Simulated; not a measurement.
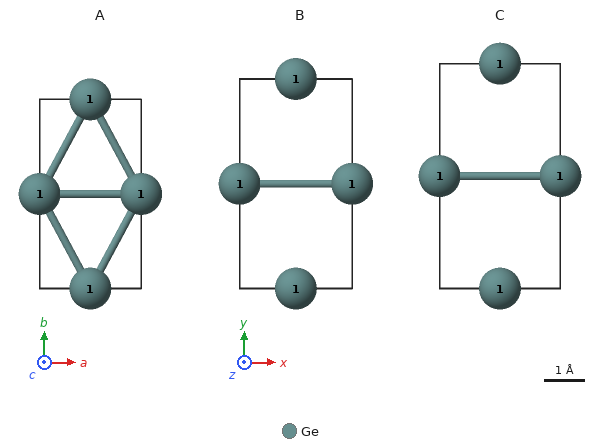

Frames of a one-coordinate scan of a crystal of Ge (Cmmm). x, y and z are the Cartesian axes of the input. The picture is a ball-and-stick view of the conventional cell (2 times the calculation's cell), seen along the c axis. Lengths and directions refer to the drawn axes.

Method: DFT PBE, scalar-relativistic, plane waves, PAW. Settings: plane-wave cutoff 420 eV; k-point mesh 20 × 20 × 18; occupations gaussian; smearing width 0.15 eV; no spin polarisation. Energies (free energies at the smearing named) are counted from the cell as listed in its source, which wasn't relaxed.

> What is being scanned?

The cell is strained equally along x and y, with the atoms kept at their fractional coordinates. In the frames the strain is −0.075 (A), 0.025 (B), 0.10 (C). Their energies are 152 meV/atom, 17 meV/atom, 175 meV/atom.

Run times: 10 of the runs behind this (PBE single point) needed 13 to 26 s of wall time each (median 19 s), on one thread of Intel Xeon at 2.7 GHz. The hosts were shared with other jobs. The program was a development build.
